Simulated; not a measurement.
ZnSe: several calculations on one system

**1. One mode**

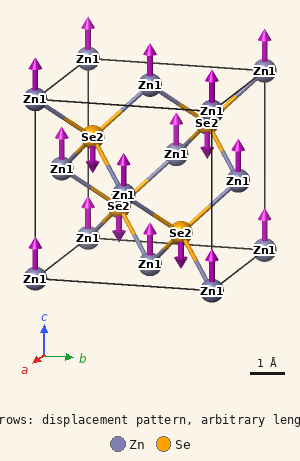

One vibrational mode of a crystal of ZnSe relaxed at 4 GPa at the zone centre. The purple arrows give the relative displacements of the atoms. The picture is a ball-and-stick view of the conventional cell (4 times the calculation's cell), seen slightly off an axis. Lengths and directions refer to the drawn axes.

All numbers below come from DFT LDA, scalar-relativistic, plane waves, PAW. Set-up: plane-wave cutoff 420 eV; k-point mesh 8 × 8 × 8; occupations fixed; target pressure 4 GPa; no spin polarisation.

Frequencies are those without the non-analytic (LO–TO) term.

What mode is this, and where does it lie in the spectrum?

This is the T₂ mode (triply degenerate; one member of the set is drawn) at 7.10 THz, the only optical level, infrared- and Raman-active by symmetry. The Zn sublattice moves against the Se sublattice, along c; the kinetic energy is shared as Zn 55 %, Se 45 %. Its infrared intensity is 6.9 (D/Å)²/amu for the set. The value is the transverse one; the longitudinal partner lies at 269 cm⁻¹.

**2. Softest mode**

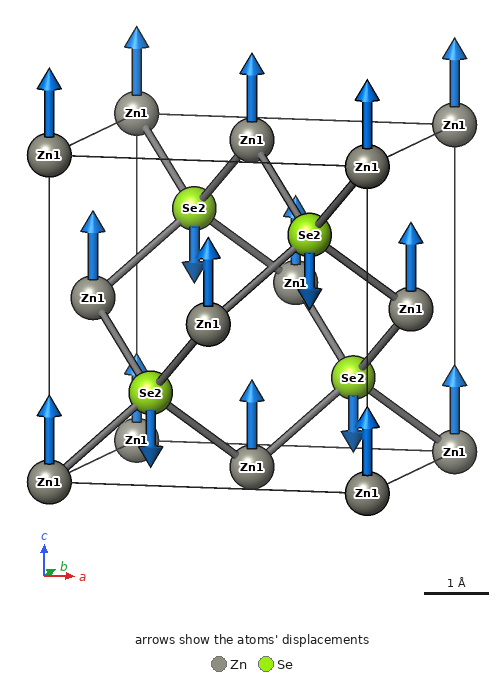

The lowest optical mode of solid ZnSe relaxed at 25 GPa, space group F-43m (No. 216), at the zone centre. The blue arrows are the displacements of the atoms (eigenvector over the root of the mass), of arbitrary overall length and sign. A ball-and-stick model of the conventional cell (4 times the calculation's cell), seen slightly off an axis. Lengths and directions refer to the drawn axes.

These are results of an electronic-structure code, DFT LDA, scalar-relativistic, plane waves, PAW, not measurements. (plane-wave cutoff 420 eV; k-point mesh 10 × 10 × 10; occupations fixed; target pressure 25 GPa; no spin polarisation)

Frequencies are those without the non-analytic (LO–TO) term.

Is the structure stable against all modes at this point?

Yes: this softest mode has a real frequency, and so have all others here. That speaks for this wave vector alone: the rest of the zone wasn't checked in this run. This is the T₂ mode (triply degenerate; one member of the set is drawn) at 306 cm⁻¹, the only optical level, infrared- and Raman-active by symmetry. The Zn sublattice moves against the Se sublattice, along c; the kinetic energy is shared as Zn 55 %, Se 45 %. Its infrared intensity is 5.1 (D/Å)²/amu for the set. The value is the transverse one; the longitudinal partner lies at 328 cm⁻¹.

**3. Softest mode**

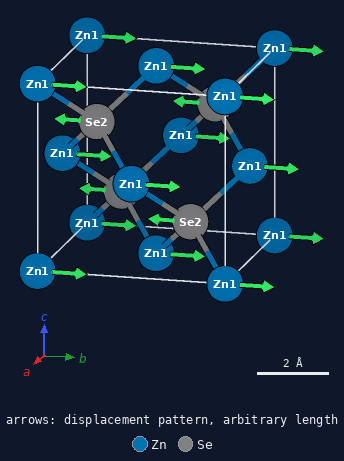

The lowest optical mode of a crystal of ZnSe relaxed at 4 GPa, space group F-43m (No. 216), at the zone centre. Displacements are drawn as green arrows; their common scale and sign are arbitrary. Style: ball-and-stick. Shown: the conventional cell (4 times the calculation's cell), slightly off an axis. Lengths and directions refer to the drawn axes.

Computed with DFT PBEsol, scalar-relativistic, plane waves, PAW.

The input:
```yaml
crystal:
  lattice:
    - [0.0, 2.7662893478, 2.7662893478]
    - [2.7662893478, 0.0, 2.7662893478]
    - [2.7662893478, 2.7662893478, 0.0]
  atoms:
    - { symbol: Zn, position: [0.0, 0.0, 0.0] }
    - { symbol: Se, position: [0.75, 0.75, 0.75] }
basis:
  ecutwfc: 420
kpoints:
  mp_grid: { grid: [8, 8, 8] }
hamiltonian:
  xc: pbesol
scf:
  occupations: { method: fixed }
output:
  eigenvalues: true
phonons:
  method: dfpt
  dielectric: true
  rigid_motions: translations
  eigenvectors: true
```

Command:
```bash
dft run input.yaml --threads 1 --pin off --max-ram 3072MiB --backend cpu --events-out ev --progress --plain --runs-dir out
```

Frequencies are those without the non-analytic (LO–TO) term.

**Is this crystal at a minimum with respect to the drawn distortion?**

Yes: this softest mode has a real frequency, and so have all others here. That speaks for this wave vector alone: the rest of the zone wasn't checked in this run. This is the T₂ mode (triply degenerate; one member of the set is drawn) at 229 cm⁻¹, the only optical level, infrared- and Raman-active by symmetry. The Zn sublattice moves against the Se sublattice, along b; the kinetic energy is shared as Zn 55 %, Se 45 %. Its infrared intensity is 7.2 (D/Å)²/amu for the set. The value is the transverse one; the longitudinal partner lies at 263 cm⁻¹.

Wall times: PBEsol phonon run, 3.3 min; LDA phonon run (2 runs), 3 to 3.9 min each. They ran on one thread of Intel Xeon at 2.5 GHz (Skylake/Cascade Lake). Each time covers all that its run computed. The hosts were shared, so the times are rough. The program was a development build.
